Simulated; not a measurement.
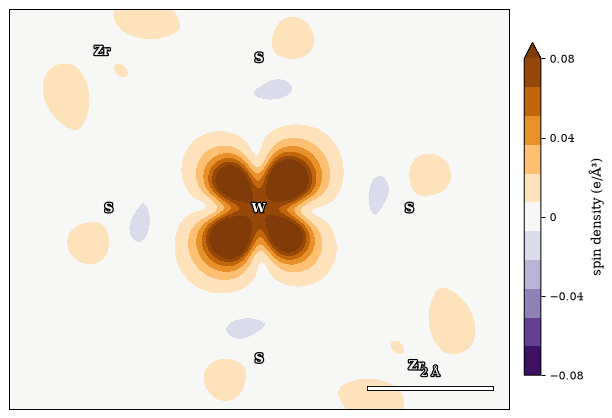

The picture shows: W on a zirconium site in ZrS2 (54-site supercell, charge +1 at the neutral defect's positions). Spin density (up less down): a map on a plane through the defect site (centre) and two of its neighbours; periodic copies of the defect may show near the edges.

Host space group P-3m1; k mesh 3×3×1, Gaussian smearing of 0.05 eV; spin-polarised; the charge is compensated by a uniform background, with no correction for the cell's size. The host cell comes from a database of computed structures, not from a measurement. The defect started at one place with small seeded moments; other sites and spin states weren't tried.

Computed with DFT PBE, scalar-relativistic, plane waves, PAW.

In a PAW calculation such maps are meaningful between the atoms, not at the nuclei.

**How large is the moment, and where does it sit?**

The supercell carries 1.0 μB. The unpaired spin is localised: over 95 % of it stands above the even share that like atoms far from the site hold, and about 85 % lies on the seven atoms within 2.5 Å of the site, out of 54. The largest shares are on the W atom at the site (55 %). Shares are sums over atomic cells sized by the Bader volumes, so neighbours' cells catch the tails of the central atom's orbitals, and their own moments can be near zero or opposite.

Timing: 3 timed runs behind this (inputs of 54 atoms) needed 4.1 s to 3.3 min of wall time each, on 8 threads of Intel Xeon 6975P-C (Granite Rapids). Launch command: `dft run input.yaml --threads 8 --pin off --max-ram 16384MiB --backend cpu --events-out ev --progress --plain --runs-dir out`. The machines were shared with other jobs. The program was a development build.
